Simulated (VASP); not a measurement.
## GaSb: geometry relaxation (part 2 of 2)

GaSb (F-43m, 2 atoms in the cell); Kohn-Sham DFT of a periodic cell, BLYP, VASP PAW PBE potentials, recommended, no spin polarisation (VASP 6.6.1); cutoff 600 eV, 8×8×8 k-mesh, fermi-dirac of 0.05 eV. The structure derives from an entry of the Crystallography Open Database.

Geometry of the input (Å; fractional positions):
```
0.0000  3.0590  3.0590
3.0590  0.0000  3.0590
3.0590  3.0590  0.0000
Sb 0.7500  0.7500  0.7500
Ga 0.0000  0.0000  0.0000
```

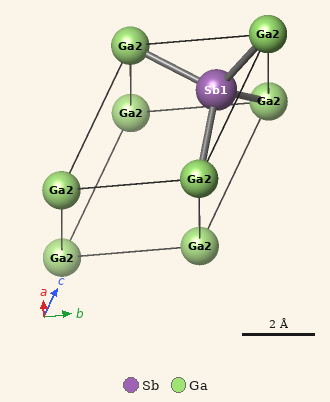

**Figure 1.** The geometry at step 1 of the log (ball-and-stick view of the cell of the calculation, seen at an oblique angle; atoms are numbered from 1 in the order of the input).

Parts of OUTCAR, continued
```
 k-point     1 :       0.0000    0.0000    0.0000
  band No.  band energies     occupation
      1      -9.8004      2.00000
      2      -9.8004      2.00000
      3      -9.8004      2.00000
      4      -9.7501      2.00000
      5      -9.7501      2.00000
      6      -6.1846      2.00000
      7       5.1885      1.91607
      8       5.3028      1.39758
      9       5.3028      1.39758
     10       5.3028      1.39757
     11       8.1065      0.00000
     12       8.1065      0.00000
     13       8.1065      0.00000

 k-point     2 :       0.1250    0.0000    0.0000
  band No.  band energies     occupation
      1      -9.8045      2.00000
      2      -9.7986      2.00000
      3      -9.7986      2.00000
      4      -9.7503      2.00000
      5      -9.7503      2.00000
      6      -6.0259      2.00000
      7       3.2486      2.00000
      8       5.0525      1.99424
      9       5.0525      1.99424
     10       6.2651      0.00000
     11       8.4479      0.00000
     12       8.4479      0.00000
     13       8.7618      0.00000

 k-point     3 :       0.2500    0.0000    0.0000
  band No.  band energies     occupation
      1      -9.8143      2.00000
      2      -9.7945      2.00000
      3      -9.7945      2.00000
      4      -9.7505      2.00000
      5      -9.7505      2.00000
      6      -5.5744      2.00000
      7       1.2529      2.00000
      8       4.6067      2.00000
      9       4.6067      2.00000
     10       6.0812      0.00000
     11       8.9708      0.00000
     12       8.9708      0.00000
     13      10.5269      0.00000

 k-point     4 :       0.3750    0.0000    0.0000
  band No.  band energies     occupation
      1      -9.8239      2.00000
      2      -9.7910      2.00000
      3      -9.7910      2.00000
      4      -9.7502      2.00000
      5      -9.7502      2.00000
      6      -4.9505      2.00000
      7      -0.3536      2.00000
      8       4.2733      2.00000
      9       4.2733      2.00000
     10       5.8004      0.00022
     11       9.1303      0.00000
     12       9.1303      0.00000
     13      12.0648      0.00000

 k-point     5 :       0.5000    0.0000    0.0000
  band No.  band energies     occupation
      1      -9.8278      2.00000
      2      -9.7897      2.00000
      3      -9.7897      2.00000
      4      -9.7499      2.00000
      5      -9.7499      2.00000
      6      -4.5802      2.00000
      7      -1.0587      2.00000
      8       4.1548      2.00000
      9       4.1548      2.00000
     10       5.6953      0.00181
     11       9.1180      0.00000
     12       9.1180      0.00000
     13      11.9965      0.00000

 [... the levels of 18 k-points are left out ...]

 k-point    24 :      -0.3750    0.2500    0.1250
  band No.  band energies     occupation
      1      -9.8330      2.00000
      2      -9.7866      2.00000
      3      -9.7837      2.00000
      4      -9.7531      2.00000
      5      -9.7499      2.00000
      6      -4.2282      2.00000
      7      -1.0639      2.00000
      8       2.2527      2.00000
      9       3.4345      2.00000
     10       7.5940      0.00000
     11       8.8530      0.00000
     12      10.6953      0.00000
     13      11.7602      0.00000

 [... further k-points ...]

------------------------ aborting loop because EDIFF is reached ----------------------------------------

  FORCE on cell =-STRESS in cart. coord.  units (eV):
  Direction    XX          YY          ZZ          XY          YZ          ZX
  --------------------------------------------------------------------------------------
  -------------------------------------------------------------------------------------
  Total        1.9679195      1.9679195      1.9679195     -0.0000000      0.0000000     -0.0000000
  in kB       55.0743632     55.0743632     55.0743632     -0.0000000      0.0000000     -0.0000000
  external PRESSURE =      55.0743632 kB  Pullay stress =       0.0000000 kB

 VOLUME and BASIS-vectors are now :
 -----------------------------------------------------------------------------
  energy-cutoff  :      600.00
  volume of cell :       57.25
      direct lattice vectors                 reciprocal lattice vectors
     0.000000000  3.059000000  3.059000000    -0.163452109  0.163452109  0.163452109
     3.059000000  0.000000000  3.059000000     0.163452109 -0.163452109  0.163452109
     3.059000000  3.059000000  0.000000000     0.163452109  0.163452109 -0.163452109

 POSITION                                       TOTAL-FORCE (eV/Angst)
 -----------------------------------------------------------------------------------
      4.58850      4.58850      4.58850         0.000000      0.000000      0.000000
      0.00000      0.00000      0.00000        -0.000000     -0.000000     -0.000000
 -----------------------------------------------------------------------------------
    total drift:                               -0.000000     -0.000000     -0.000000

  FREE ENERGIE OF THE ION-ELECTRON SYSTEM (eV)
  ---------------------------------------------------
  free  energy   TOTEN  =        -6.0106099088 eV

  energy  without entropy=       -6.0101286387  energy(sigma->0) =       -6.01036927

--------------------------------------- Ionic step        2  -------------------------------------------

 number of electron      18.0000006 magnetization

------------------------ aborting loop because EDIFF is reached ----------------------------------------

  FORCE on cell =-STRESS in cart. coord.  units (eV):
  Direction    XX          YY          ZZ          XY          YZ          ZX
  --------------------------------------------------------------------------------------
  -------------------------------------------------------------------------------------
  Total       -0.2779064     -0.2779064     -0.2779064      0.0000000      0.0000000      0.0000000
  in kB       -6.7673308     -6.7673308     -6.7673308      0.0000000      0.0000000      0.0000000
  external PRESSURE =      -6.7673308 kB  Pullay stress =       0.0000000 kB

 VOLUME and BASIS-vectors are now :
 -----------------------------------------------------------------------------
  energy-cutoff  :      600.00
  volume of cell :       65.79
      direct lattice vectors                 reciprocal lattice vectors
    -0.000000000  3.204207150  3.204207150    -0.156044842  0.156044842  0.156044842
     3.204207150  0.000000000  3.204207150     0.156044842 -0.156044842  0.156044842
     3.204207150  3.204207150 -0.000000000     0.156044842  0.156044842 -0.156044842

 POSITION                                       TOTAL-FORCE (eV/Angst)
 -----------------------------------------------------------------------------------
      4.80631      4.80631      4.80631         0.000000      0.000000      0.000000
      6.40841      6.40841      6.40841        -0.000000     -0.000000     -0.000000
 -----------------------------------------------------------------------------------
    total drift:                               -0.000001     -0.000001     -0.000001

  FREE ENERGIE OF THE ION-ELECTRON SYSTEM (eV)
  ---------------------------------------------------
  free  energy   TOTEN  =        -6.1160718647 eV

  energy  without entropy=       -6.1149775532  energy(sigma->0) =       -6.11552471

--------------------------------------- Ionic step        3  -------------------------------------------

 number of electron      18.0000010 magnetization

 Free energy of the ion-electron system (eV)
  ---------------------------------------------------
  ext. energy  EPLUGINS =         0.00000000
  ---------------------------------------------------
  free energy    TOTEN  =        -6.11958740 eV

  energy without entropy =       -6.11871125  energy(sigma->0) =       -6.11914933

 E-fermi :   4.1908     XC(G=0):  -8.0372     alpha+bet : -8.9701

 val. band max:        4.1643776053   @ k =   0.0000   0.0000   0.0000
 cond. band min:       4.3284387667   @ k =   0.5000   0.0000   0.0000
 fundamental gap:      0.1640611615
 Fermi energy:         4.1908442096

 k-point     1 :       0.0000    0.0000    0.0000
  band No.  band energies     occupation
      1     -10.7419      2.00000
      2     -10.7419      2.00000
      3     -10.7419      2.00000
      4     -10.7069      2.00000
      5     -10.7069      2.00000
      6      -6.5771      2.00000
      7       3.2556      2.00000
      8       4.1644      1.25867
      9       4.1644      1.25867
     10       4.1644      1.25865
     11       6.9814      0.00000
     12       6.9814      0.00000
     13       6.9814      0.00000

 k-point     2 :       0.1250    0.0000    0.0000
  band No.  band energies     occupation
      1     -10.7443      2.00000
      2     -10.7407      2.00000
      3     -10.7407      2.00000
      4     -10.7070      2.00000
      5     -10.7070      2.00000
      6      -6.4407      2.00000
      7       1.9391      2.00000
      8       3.9603      1.98032
      9       3.9603      1.98032
     10       4.7495      0.00003
     11       7.2716      0.00000
     12       7.2716      0.00000
     13       7.4404      0.00000

 k-point     3 :       0.2500    0.0000    0.0000
  band No.  band energies     occupation
      1     -10.7502      2.00000
      2     -10.7381      2.00000
      3     -10.7381      2.00000
      4     -10.7071      2.00000
      5     -10.7071      2.00000
      6      -6.0569      2.00000
      7       0.2527      2.00000
      8       3.5835      1.99999
      9       3.5835      1.99999
     10       4.6680      0.00014
     11       7.7478      0.00000
     12       7.7478      0.00000
     13       8.9025      0.00000

 k-point     4 :       0.3750    0.0000    0.0000
  band No.  band energies     occupation
      1     -10.7561      2.00000
      2     -10.7358      2.00000
      3     -10.7358      2.00000
      4     -10.7068      2.00000
      5     -10.7068      2.00000
      6      -5.5419      2.00000
      7      -1.1109      2.00000
      8       3.2951      2.00000
      9       3.2951      2.00000
     10       4.4253      0.01824
     11       7.9370      0.00000
     12       7.9370      0.00000
     13      10.6241      0.00000

 k-point     5 :       0.5000    0.0000    0.0000
  band No.  band energies     occupation
      1     -10.7585      2.00000
      2     -10.7349      2.00000
      3     -10.7349      2.00000
      4     -10.7067      2.00000
      5     -10.7067      2.00000
      6      -5.2514      2.00000
      7      -1.6928      2.00000
      8       3.1918      2.00000
      9       3.1918      2.00000
     10       4.3284      0.11996
     11       7.9474      0.00000
     12       7.9475      0.00000
     13      10.8493      0.00000

 [... the levels of 18 k-points are left out ...]

 k-point    24 :      -0.3750    0.2500    0.1250
  band No.  band energies     occupation
      1     -10.7621      2.00000
      2     -10.7330      2.00000
      3     -10.7310      2.00000
      4     -10.7086      2.00000
      5     -10.7065      2.00000
      6      -4.9619      2.00000
      7      -1.7680      2.00000
      8       1.5336      2.00000
      9       2.5903      2.00000
     10       6.1530      0.00000
     11       7.7264      0.00000
     12       9.2435      0.00000
     13      10.2138      0.00000

 [... further k-points ...]

------------------------ aborting loop because EDIFF is reached ----------------------------------------

  FORCE on cell =-STRESS in cart. coord.  units (eV):
  Direction    XX          YY          ZZ          XY          YZ          ZX
  --------------------------------------------------------------------------------------
  -------------------------------------------------------------------------------------
  Total       -0.0208943     -0.0208943     -0.0208943     -0.0000000      0.0000000     -0.0000000
  in kB       -0.5201376     -0.5201376     -0.5201376     -0.0000000      0.0000000     -0.0000000
  external PRESSURE =      -0.5201376 kB  Pullay stress =       0.0000000 kB

 VOLUME and BASIS-vectors are now :
 -----------------------------------------------------------------------------
  energy-cutoff  :      600.00
  volume of cell :       64.36
      direct lattice vectors                 reciprocal lattice vectors
    -0.000000000  3.180751333  3.180751333    -0.157195564  0.157195564  0.157195564
     3.180751333  0.000000000  3.180751333     0.157195564 -0.157195564  0.157195564
     3.180751333  3.180751333 -0.000000000     0.157195564  0.157195564 -0.157195564

 POSITION                                       TOTAL-FORCE (eV/Angst)
 -----------------------------------------------------------------------------------
      4.77113      4.77113      4.77113        -0.000000     -0.000000     -0.000000
      0.00000      0.00000      0.00000         0.000000      0.000000      0.000000
 -----------------------------------------------------------------------------------
    total drift:                               -0.000001     -0.000001     -0.000001

  FREE ENERGIE OF THE ION-ELECTRON SYSTEM (eV)
  ---------------------------------------------------
  free  energy   TOTEN  =        -6.1195874029 eV

  energy  without entropy=       -6.1187112521  energy(sigma->0) =       -6.11914933

 reached required accuracy - stopping structural energy minimisation
```

CONTCAR
```
GaSb
   1.00000000000000
    -0.0000000000000000    3.1807513329880988    3.1807513329880988
     3.1807513329880988    0.0000000000000000    3.1807513329880988
     3.1807513329880988    3.1807513329880988   -0.0000000000000000
  Sb              Ga
     1     1
Direct
     0.7500000000000000    0.7500000000000000    0.7500000000000000
     0.0000000000000000    0.0000000000000000    0.0000000000000000

  0.00000000E+00  0.00000000E+00  0.00000000E+00
  0.00000000E+00  0.00000000E+00  0.00000000E+00
```

Trajectory as extended XYZ (Å, eV, eV/Å), 3 frames, from step=0 to step=2
```
2
Lattice="0.0000 3.0590 3.0590 3.0590 0.0000 3.0590 3.0590 3.0590 0.0000" Properties=species:S:1:pos:R:3:forces:R:3 step=0 energy=-6.01061
Sb    4.5885    4.5885    4.5885    0.0000   0.0000   0.0000
Ga    0.0000    0.0000    0.0000    0.0000   0.0000   0.0000
2
Lattice="-0.0000 3.2042 3.2042 3.2042 0.0000 3.2042 3.2042 3.2042 -0.0000" Properties=species:S:1:pos:R:3:forces:R:3 step=1 energy=-6.11607
Sb    4.8063    4.8063    4.8063    0.0000   0.0000   0.0000
Ga    6.4084    6.4084    6.4084    0.0000   0.0000   0.0000
2
Lattice="-0.0000 3.1808 3.1808 3.1808 0.0000 3.1808 3.1808 3.1808 -0.0000" Properties=species:S:1:pos:R:3:forces:R:3 step=2 energy=-6.11959
Sb    4.7711    4.7711    4.7711    0.0000   0.0000   0.0000
Ga    0.0000    0.0000    0.0000    0.0000   0.0000   0.0000
```

Summary

| quantity | value |
| --- | --- |
| outcome | converged |
| space group (tolerance 0.01 Å) | F-43m (216) |
| electrons treated | 18 |
| free energy | −6.1196 eV |
| Fermi energy | 4.191 eV |
| gap on the k-point mesh | none (metallic) |
| pressure | −0.05 GPa |
| final volume | 64.36 Å³ |
| largest force (length of the vector) at the end | under 0.001 eV/Å |
| final cell | a = 4.498 Å, b = 4.498 Å, c = 4.498 Å, α = 60.00°, β = 60.00°, γ = 60.00° |
| hardware | 1 thread of Intel Xeon (Granite Rapids), 64 GiB of memory available, shared host |

Notes

The volume changed by more than 5 % on the plane waves of the start, so the result carries a basis error; a second relaxation from the end is advised.
